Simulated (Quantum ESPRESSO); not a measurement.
**Band-structure run, with input and output: SnSb (part 3 of 3)**

SnSb (2 atoms in the cell); Kohn-Sham DFT of a periodic cell, PBE, spin-orbit coupling, PseudoDojo 0.4 FR PBE standard, no spin polarisation (Quantum ESPRESSO 7.5); cutoff 1088.45 eV, 8×8×8 k-mesh, fermi-dirac of 0.05 eV. The structure derives from an entry of the Crystallography Open Database.

Geometry of the input (Å; fractional positions):
```
2.1534  1.2433  3.5737
-2.1534  1.2433  3.5737
0.0000  -2.4865  3.5737
Sb 0.5000  0.5000  0.5000
Sn 0.0000  0.0000  0.0000
```

## What the program printed, continued
```
   -19.0584 -19.0584 -19.0573 -19.0573 -17.8207 -17.8207 -17.8196 -17.8196
   -17.8120 -17.8120 -11.5285 -11.5285 -11.5239 -11.5239 -10.5000 -10.5000
   -10.4901 -10.4901 -10.4762 -10.4762   0.8774   0.8774   4.1895   4.1895
     6.9229   6.9229   7.3090   7.3090   9.3380   9.3380  14.2287  14.2287
    14.5512  14.5512  17.0872  17.0872  17.1813  17.1813  20.1114  20.1114
    21.0365  21.0365  21.3109  21.3109

          k =-0.2457 0.7094 0.0494 (  4681 PWs)   bands (ev):

   -19.0581 -19.0581 -19.0572 -19.0572 -17.8205 -17.8205 -17.8191 -17.8191
   -17.8117 -17.8117 -11.5278 -11.5278 -11.5247 -11.5247 -10.4993 -10.4993
   -10.4910 -10.4910 -10.4762 -10.4762   1.4919   1.4919   3.4784   3.4784
     6.3033   6.3033   7.0582   7.0582  10.2382  10.2382  13.3893  13.3893
    15.3830  15.3830  16.9519  16.9519  17.6141  17.6141  18.3322  18.3322
    21.6877  21.6877  22.5588  22.5589

          k =-0.2457 0.5675 0.0987 (  4665 PWs)   bands (ev):

   -19.0581 -19.0581 -19.0570 -19.0570 -17.8206 -17.8206 -17.8187 -17.8187
   -17.8119 -17.8119 -11.5278 -11.5278 -11.5252 -11.5252 -10.4986 -10.4986
   -10.4915 -10.4915 -10.4770 -10.4770   1.3755   1.3755   3.3366   3.3366
     6.4553   6.4553   7.5019   7.5019  11.0945  11.0945  12.1887  12.1887
    15.9938  15.9938  16.3925  16.3925  17.4877  17.4877  17.9453  17.9453
    20.2131  20.2131  21.7154  21.7154

          k =-0.2457 0.4256 0.1481 (  4679 PWs)   bands (ev):

   -19.0585 -19.0585 -19.0571 -19.0571 -17.8209 -17.8209 -17.8187 -17.8187
   -17.8124 -17.8124 -11.5286 -11.5286 -11.5248 -11.5248 -10.4989 -10.4989
   -10.4908 -10.4908 -10.4782 -10.4782   0.6933   0.6933   3.6695   3.6695
     7.5225   7.5225   8.4384   8.4384  10.6083  10.6083  12.3924  12.3924
    14.7532  14.7532  15.7474  15.7474  16.3284  16.3284  19.2942  19.2942
    20.0389  20.0389  21.5527  21.5527

          k = 0.6143 0.3547-0.3455 (  4686 PWs)   bands (ev):

   -19.0584 -19.0584 -19.0573 -19.0573 -17.8206 -17.8206 -17.8201 -17.8201
   -17.8115 -17.8115 -11.5285 -11.5285 -11.5232 -11.5232 -10.5012 -10.5012
   -10.4897 -10.4897 -10.4742 -10.4742   1.2290   1.2290   4.3795   4.3795
     5.8708   5.8708   7.7577   7.7577   8.1868   8.1868  13.6042  13.6042
    16.2028  16.2028  16.9086  16.9086  18.7418  18.7418  20.9658  20.9658
    21.3556  21.3556  22.0085  22.0085

          k = 0.6143 0.2128-0.2961 (  4684 PWs)   bands (ev):

   -19.0582 -19.0582 -19.0572 -19.0572 -17.8206 -17.8206 -17.8199 -17.8199
   -17.8114 -17.8114 -11.5281 -11.5281 -11.5236 -11.5236 -10.5007 -10.5007
   -10.4901 -10.4901 -10.4744 -10.4744   1.4994   1.4994   4.1620   4.1620
     5.5657   5.5657   7.0818   7.0818   9.0817   9.0817  14.0001  14.0001
    15.0752  15.0752  17.6398  17.6398  18.8052  18.8052  19.6862  19.6862
    22.1779  22.1779  22.6098  22.6099

          k = 0.6143 0.0709-0.2468 (  4670 PWs)   bands (ev):

   -19.0581 -19.0581 -19.0571 -19.0571 -17.8206 -17.8206 -17.8191 -17.8191
   -17.8117 -17.8117 -11.5278 -11.5278 -11.5247 -11.5247 -10.4992 -10.4992
   -10.4910 -10.4910 -10.4762 -10.4762   1.5024   1.5024   3.4863   3.4863
     6.2786   6.2786   7.0792   7.0792  10.2072  10.2072  13.2940  13.2940
    15.3747  15.3747  17.0530  17.0530  17.6502  17.6502  18.4104  18.4104
    21.5507  21.5507  22.3222  22.3222

          k = 0.6143-0.0709-0.1974 (  4668 PWs)   bands (ev):

   -19.0583 -19.0583 -19.0569 -19.0569 -17.8207 -17.8207 -17.8182 -17.8182
   -17.8121 -17.8121 -11.5286 -11.5286 -11.5250 -11.5250 -10.4993 -10.4993
   -10.4910 -10.4910 -10.4777 -10.4777   1.2990   1.2990   2.8819   2.8819
     7.6034   7.6034   7.8904   7.8904  11.0932  11.0932  11.7455  11.7455
    15.2212  15.2212  15.7480  15.7480  17.5780  17.5780  17.9138  17.9138
    20.9983  20.9983  21.0198  21.0198

          k = 0.4915 0.2838-0.2468 (  4681 PWs)   bands (ev):

   -19.0584 -19.0584 -19.0572 -19.0572 -17.8208 -17.8208 -17.8200 -17.8200
   -17.8114 -17.8114 -11.5285 -11.5285 -11.5231 -11.5231 -10.5012 -10.5012
   -10.4896 -10.4896 -10.4741 -10.4741   1.2431   1.2431   4.4007   4.4007
     5.8461   5.8461   7.7498   7.7498   8.1749   8.1749  13.5846  13.5846
    16.1373  16.1373  16.8200  16.8200  18.6188  18.6188  21.0632  21.0632
    21.4498  21.4498  22.2028  22.2028

          k = 0.4915 0.1419-0.1974 (  4677 PWs)   bands (ev):

   -19.0585 -19.0585 -19.0572 -19.0572 -17.8208 -17.8208 -17.8195 -17.8195
   -17.8119 -17.8119 -11.5285 -11.5285 -11.5238 -11.5238 -10.5001 -10.5001
   -10.4900 -10.4900 -10.4760 -10.4760   0.8968   0.8968   4.2147   4.2147
     6.8863   6.8863   7.3214   7.3214   9.2942   9.2942  14.1948  14.1948
    14.4177  14.4177  16.9970  16.9970  17.1542  17.1542  20.3310  20.3310
    21.0958  21.0958  21.1634  21.1634

          k = 0.3686 0.2128-0.1481 (  4680 PWs)   bands (ev):

   -19.0588 -19.0588 -19.0574 -19.0574 -17.8211 -17.8211 -17.8197 -17.8197
   -17.8125 -17.8125 -11.5286 -11.5286 -11.5238 -11.5238 -10.4995 -10.4995
   -10.4896 -10.4896 -10.4775 -10.4775   0.2826   0.2826   4.7444   4.7444
     7.9200   7.9200   8.2393   8.2393   8.6593   8.6593  13.9914  13.9914
    15.2753  15.2753  15.5672  15.5672  16.0047  16.0047  20.3612  20.3612
    20.5934  20.5934  20.9186  20.9187

          k =-0.0000 0.0000 0.2961 (  4684 PWs)   bands (ev):

   -19.0590 -19.0590 -19.0585 -19.0585 -17.8216 -17.8216 -17.8199 -17.8199
   -17.8142 -17.8142 -11.5279 -11.5279 -11.5249 -11.5249 -10.4960 -10.4960
   -10.4900 -10.4900 -10.4821 -10.4821  -0.5539  -0.5539   5.0245   5.0245
     9.6412   9.6412  10.1526  10.1526  11.3136  11.3136  12.7533  12.7533
    13.2422  13.2422  13.6361  13.6361  16.4327  16.4327  17.3366  17.3366
    17.3401  17.3401  21.3644  21.3650

          k =-0.0000-0.1419 0.3455 (  4682 PWs)   bands (ev):

   -19.0587 -19.0587 -19.0579 -19.0579 -17.8212 -17.8212 -17.8192 -17.8192
   -17.8135 -17.8135 -11.5285 -11.5285 -11.5249 -11.5249 -10.4973 -10.4973
   -10.4905 -10.4905 -10.4808 -10.4808  -0.1631  -0.1631   4.4292   4.4292
     8.3504   8.3504  10.5907  10.5907  11.7294  11.7294  11.9525  11.9525
    12.3922  12.3922  15.2726  15.2726  16.4191  16.4191  17.2000  17.2000
    19.6353  19.6353  20.6167  20.6167

          k = 0.0000 0.8513-0.0000 (  4687 PWs)   bands (ev):

   -19.0584 -19.0584 -19.0574 -19.0574 -17.8208 -17.8208 -17.8186 -17.8186
   -17.8127 -17.8127 -11.5286 -11.5286 -11.5251 -11.5251 -10.4979 -10.4979
   -10.4915 -10.4915 -10.4791 -10.4791   0.5279   0.5279   3.7493   3.7493
     7.0822   7.0822   9.8337   9.8337  10.7211  10.7211  12.3963  12.3963
    13.5360  13.5360  16.3665  16.3665  17.3185  17.3185  17.7330  17.7330
    19.4432  19.4432  20.7459  20.7459

          k = 0.0000 0.7094 0.0494 (  4666 PWs)   bands (ev):

   -19.0582 -19.0582 -19.0570 -19.0570 -17.8207 -17.8207 -17.8184 -17.8184
   -17.8121 -17.8121 -11.5284 -11.5284 -11.5251 -11.5251 -10.4989 -10.4989
   -10.4914 -10.4914 -10.4776 -10.4776   1.2857   1.2857   3.0348   3.0348
     6.6890   6.6890   8.9632   8.9632   9.8029   9.8029  13.3955  13.3955
    14.3234  14.3234  16.6957  16.6957  17.1608  17.1608  18.4199  18.4199
    19.0233  19.0233  22.3753  22.3753

          k = 0.0000 0.5675 0.0987 (  4677 PWs)   bands (ev):

   -19.0584 -19.0584 -19.0570 -19.0570 -17.8208 -17.8208 -17.8189 -17.8189
   -17.8119 -17.8119 -11.5286 -11.5286 -11.5244 -11.5244 -10.4999 -10.4999
   -10.4905 -10.4905 -10.4768 -10.4768   1.0636   1.0636   3.4765   3.4765
     7.0608   7.0608   8.4160   8.4160   9.1159   9.1159  14.3622  14.3622
    14.8143  14.8143  15.3616  15.3616  16.3978  16.3978  20.4070  20.4070
    20.9624  20.9624  22.1317  22.1318

          k =-0.1229-0.0709 0.3949 (  4674 PWs)   bands (ev):

   -19.0586 -19.0586 -19.0577 -19.0577 -17.8211 -17.8211 -17.8189 -17.8189
   -17.8132 -17.8132 -11.5290 -11.5290 -11.5247 -11.5247 -10.4986 -10.4986
   -10.4902 -10.4902 -10.4799 -10.4799   0.1013   0.1013   3.9703   3.9703
     9.0173   9.0173   9.4758   9.4758  10.1560  10.1560  13.3171  13.3171
    13.6325  13.6325  14.2730  14.2730  15.9376  15.9376  19.1685  19.1685
    19.5303  19.5303  21.8579  21.8585

          k =-0.1229 0.9222 0.0494 (  4686 PWs)   bands (ev):

   -19.0583 -19.0583 -19.0574 -19.0574 -17.8207 -17.8207 -17.8188 -17.8188
   -17.8126 -17.8126 -11.5287 -11.5287 -11.5248 -11.5248 -10.4989 -10.4989
   -10.4909 -10.4909 -10.4784 -10.4784   0.6578   0.6578   3.6010   3.6010
     7.5556   7.5556   8.5021   8.5021  10.7418  10.7418  12.5565  12.5565
    14.8650  14.8650  15.7161  15.7161  16.3702  16.3702  19.4481  19.4481
    19.7858  19.7858  21.4402  21.4402

          k =-0.1229 0.7803 0.0987 (  4678 PWs)   bands (ev):

   -19.0580 -19.0580 -19.0573 -19.0573 -17.8205 -17.8205 -17.8188 -17.8188
   -17.8120 -17.8120 -11.5279 -11.5279 -11.5252 -11.5252 -10.4986 -10.4986
   -10.4916 -10.4916 -10.4772 -10.4772   1.3446   1.3446   3.3086   3.3086
     6.4415   6.4415   7.5763   7.5763  11.1986  11.1986  12.2564  12.2564
    16.0912  16.0912  16.4467  16.4467  17.2978  17.2978  17.9032  17.9032
    20.3285  20.3285  21.6650  21.6650

          k =-0.1229 0.6384 0.1481 (  4672 PWs)   bands (ev):

   -19.0581 -19.0581 -19.0572 -19.0572 -17.8206 -17.8206 -17.8191 -17.8191
   -17.8117 -17.8117 -11.5278 -11.5278 -11.5247 -11.5247 -10.4993 -10.4993
   -10.4910 -10.4910 -10.4761 -10.4761   1.4979   1.4979   3.4637   3.4637
     6.2601   6.2601   7.1243   7.1243  10.2749  10.2749  13.3320  13.3320
    15.2508  15.2508  17.0302  17.0302  17.6168  17.6168  18.3828  18.3828
    21.7433  21.7433  22.4685  22.4686

          k = 0.7372 0.4256-0.2961 (  4697 PWs)   bands (ev):

   -19.0581 -19.0581 -19.0574 -19.0574 -17.8206 -17.8206 -17.8191 -17.8191
   -17.8121 -17.8121 -11.5286 -11.5286 -11.5245 -11.5245 -10.4997 -10.4997
   -10.4907 -10.4907 -10.4771 -10.4771   1.0255   1.0255   3.4292   3.4292
     7.1358   7.1358   8.4364   8.4364   9.1492   9.1492  14.4664  14.4664
    14.9237  14.9237  15.4707  15.4707  16.6543  16.6543  20.1746  20.1746
    20.7392  20.7392  21.9938  21.9940

          k = 0.7372 0.2838-0.2468 (  4680 PWs)   bands (ev):

   -19.0579 -19.0579 -19.0574 -19.0574 -17.8204 -17.8204 -17.8192 -17.8192
   -17.8118 -17.8118 -11.5279 -11.5279 -11.5248 -11.5248 -10.4992 -10.4992
   -10.4911 -10.4911 -10.4763 -10.4763   1.4741   1.4741   3.4361   3.4361
     6.3088   6.3088   7.1305   7.1305  10.2955  10.2955  13.4145  13.4145
    15.2853  15.2853  17.1141  17.1141  17.6462  17.6462  18.3832  18.3832
    21.6408  21.6408  22.4450  22.4451

          k = 0.7372 0.1419-0.1974 (  4676 PWs)   bands (ev):

   -19.0578 -19.0578 -19.0574 -19.0574 -17.8205 -17.8205 -17.8192 -17.8192
   -17.8117 -17.8117 -11.5271 -11.5271 -11.5252 -11.5252 -10.4988 -10.4988
   -10.4913 -10.4913 -10.4761 -10.4761   1.7003   1.7003   3.5377   3.5377
     6.1813   6.1813   6.2558   6.2558  11.4705  11.4705  12.2614  12.2614
    16.1780  16.1780  16.2597  16.2597  18.3639  18.3639  18.4074  18.4074
    22.8068  22.8068  23.1456  23.1465

          k = 0.6143 0.3547-0.1974 (  4679 PWs)   bands (ev):

   -19.0580 -19.0580 -19.0573 -19.0573 -17.8205 -17.8205 -17.8194 -17.8194
   -17.8116 -17.8116 -11.5280 -11.5280 -11.5244 -11.5244 -10.4997 -10.4997
   -10.4909 -10.4909 -10.4756 -10.4756   1.5553   1.5553   3.4873   3.4873
     5.7948   5.7948   8.1981   8.1981   8.8860   8.8860  14.8166  14.8166
    15.0115  15.0115  15.9368  15.9368  18.3728  18.3728  19.5649  19.5649
    19.9023  19.9023  22.6569  22.6569

          k =-0.0000-0.0000 0.4442 (  4675 PWs)   bands (ev):

   -19.0585 -19.0585 -19.0574 -19.0574 -17.8211 -17.8211 -17.8183 -17.8183
   -17.8131 -17.8131 -11.5297 -11.5297 -11.5249 -11.5249 -10.4997 -10.4997
   -10.4899 -10.4899 -10.4802 -10.4802   0.2478   0.2478   3.3565   3.3565
     9.9032   9.9032  10.3906  10.3906  11.6257  11.6257  11.8011  11.8011
    12.1835  12.1835  12.7595  12.7595  18.0162  18.0162  18.8397  18.8397
    18.8633  18.8633  22.3344  22.3344

          k =-0.0000 0.9931 0.0987 (  4696 PWs)   bands (ev):

   -19.0583 -19.0583 -19.0572 -19.0572 -17.8208 -17.8208 -17.8181 -17.8181
   -17.8127 -17.8127 -11.5296 -11.5296 -11.5250 -11.5250 -10.4997 -10.4997
   -10.4905 -10.4905 -10.4793 -10.4793   0.6805   0.6805   3.0037   3.0037
     8.4259   8.4259  10.0440  10.0440  10.9756  10.9756  11.9826  11.9826
    12.8332  12.8332  14.6582  14.6582  17.9138  17.9138  18.6143  18.6143
    19.8632  19.8632  21.6420  21.6420

          k =-0.0000 0.8513 0.1481 (  4681 PWs)   bands (ev):

   -19.0580 -19.0580 -19.0573 -19.0573 -17.8205 -17.8205 -17.8186 -17.8186
   -17.8122 -17.8122 -11.5284 -11.5284 -11.5252 -11.5252 -10.4987 -10.4987
   -10.4916 -10.4916 -10.4778 -10.4778   1.2618   1.2618   2.9911   2.9911
     6.7618   6.7618   8.9780   8.9780   9.8211   9.8211  13.4536  13.4536
    14.4206  14.4206  16.8582  16.8582  17.2252  17.2252  18.3337  18.3337
    18.9148  18.9148  22.1204  22.1204

          k = 0.8601 0.4966-0.2468 (  4691 PWs)   bands (ev):

   -19.0583 -19.0583 -19.0571 -19.0571 -17.8208 -17.8208 -17.8180 -17.8180
   -17.8126 -17.8126 -11.5297 -11.5297 -11.5249 -11.5249 -10.5003 -10.5003
   -10.4904 -10.4904 -10.4789 -10.4789   0.9260   0.9260   2.6807   2.6807
     8.8603   8.8603   9.4348   9.4348  10.3340  10.3340  12.6806  12.6806
    13.2893  13.2893  14.1144  14.1144  17.6281  17.6281  20.0508  20.0508
    20.5553  20.5553  21.0780  21.0780

          k = 0.8601 0.3547-0.1974 (  4686 PWs)   bands (ev):

   -19.0580 -19.0580 -19.0573 -19.0573 -17.8206 -17.8206 -17.8184 -17.8184
   -17.8123 -17.8123 -11.5288 -11.5288 -11.5251 -11.5251 -10.4992 -10.4992
   -10.4912 -10.4912 -10.4780 -10.4780   1.2491   1.2491   2.8171   2.8171
     7.6574   7.6574   7.9555   7.9555  11.2496  11.2496  11.9264  11.9264
    15.2997  15.2997  15.8468  15.8468  17.4102  17.4102  17.7349  17.7349
    21.1663  21.1663  21.1911  21.1911

          k = 0.0000 0.0000-0.5923 (  4712 PWs)   bands (ev):

   -19.0584 -19.0584 -19.0570 -19.0570 -17.8209 -17.8209 -17.8176 -17.8176
   -17.8127 -17.8127 -11.5304 -11.5304 -11.5249 -11.5249 -10.5012 -10.5012
   -10.4898 -10.4898 -10.4794 -10.4794   0.9180   0.9180   2.3867   2.3867
    10.1188  10.1188  10.6081  10.6081  11.2584  11.2584  11.6787  11.6787
    11.9460  11.9460  12.2782  12.2782  19.8442  19.8442  20.4376  20.4377
    20.6882  20.6884  20.7103  20.7105

     the Fermi energy is    10.4550 ev

!    total energy              =    -339.38797315 Ry
     estimated scf accuracy    <          9.1E-11 Ry
     smearing contrib. (-TS)   =      -0.00044599 Ry
     internal energy E=F+TS    =    -339.38752716 Ry

     The total energy is F=E-TS. E is the sum of the following terms:
     one-electron contribution =    -122.23650032 Ry
     hartree contribution      =      78.72003378 Ry
     xc contribution           =     -89.51428515 Ry
     ewald contribution        =    -206.35677547 Ry

     convergence has been achieved in   8 iterations

     Forces acting on atoms (cartesian axes, Ry/au):

     atom    1 type  1   force =    -0.00000000   -0.00000000    0.00000000
     atom    2 type  2   force =     0.00000000    0.00000000   -0.00000000

     Total force =     0.000000     Total SCF correction =     0.000000

     Computing stress (Cartesian axis) and pressure

          total   stress  (Ry/bohr**3)                   (kbar)     P=       19.57
   0.00014914   0.00000000  -0.00000000           21.94        0.00       -0.00
   0.00000000   0.00014914  -0.00000000            0.00       21.94       -0.00
  -0.00000000  -0.00000000   0.00010090           -0.00       -0.00       14.84

=------------------------------------------------------------------------------=
   JOB DONE.
=------------------------------------------------------------------------------=
```

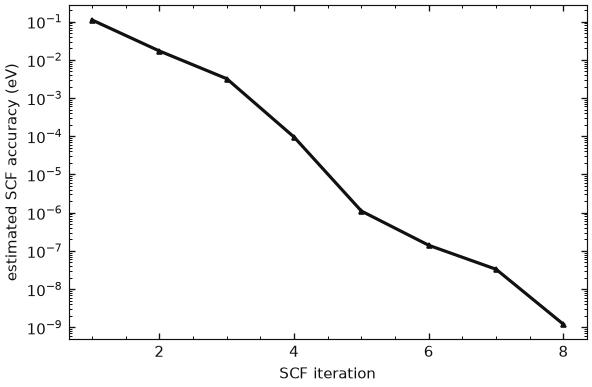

**Figure 1.** Convergence of the self-consistent field: estimated SCF accuracy against the iteration. The field takes 8 iterations in all.

Cost: the PBE band structure with spin-orbit coupling behind this (2 atoms in its input) took 11 min of wall time on one thread of AMD EPYC 7B13 (Zen 3). The host was shared with other jobs.
